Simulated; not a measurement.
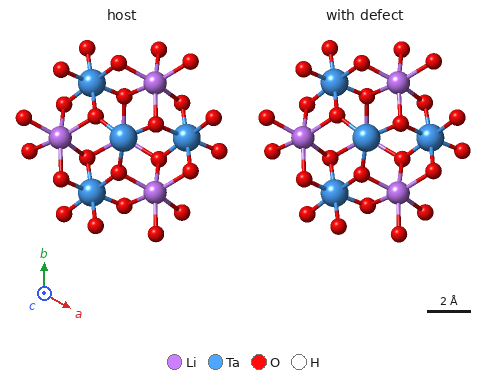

Left: perfect LiTaO$_{3}$. Right: the same region with one point defect, after relaxing the atoms in a supercell of 40 sites. Style: ball-and-stick. Shown: the atoms within 5.4 Å of one point, in a slice 4.2 Å thick across the line of sight, along the c axis.

Theory: DFT PBE, scalar-relativistic, plane waves, PAW. (plane-wave cutoff 420 eV; k-point mesh 2 × 2 × 2; occupations gaussian; smearing width 0.01 eV; mesh shifted by (0.5, 0.5, 0.5); collinear spin) The cell is small and the k-mesh coarse, so the numbers are rough. The axes drawn are those of the host's conventional cell.

Question: Which defect is it?

Answer: An extra hydrogen atom is put between the host's atoms (an interstitial).

The charge state of the cell is 0.

Question: What does the relaxation do around it?

Answer: The H atom starts with 3 O at 1.85 to 2.03 Å, 1 Ta at 1.94 Å, 1 Li at 2.00 Å around its place and ends with 1 Ta at 1.94 Å, 1 Li at 2.04 Å, 3 O at 2.08 Å. Of the host's atoms, a lithium atom moves furthest from its site, by 0.12 Å. The H atom itself moves about 0.14 Å from where it was put, the exact value depending on how a shift of the host is counted. The cell's net moment is 1.00 μB. Relaxing the atoms from the host's sites lowers the energy by 0.23 eV. At a tolerance of 0.02 Å the relaxed supercell has space group R3.

Wall-clock times, where recorded: PBE single point (40 atoms), 4.3 s on 4 threads of Intel Xeon Platinum 8488C (Sapphire Rapids); PBE relaxation (41 atoms), 3.7 min on 4 threads of Intel Xeon Platinum 8259CL (Skylake/Cascade Lake). Each time covers all that its run computed. The machines were shared, and the program was a development build.
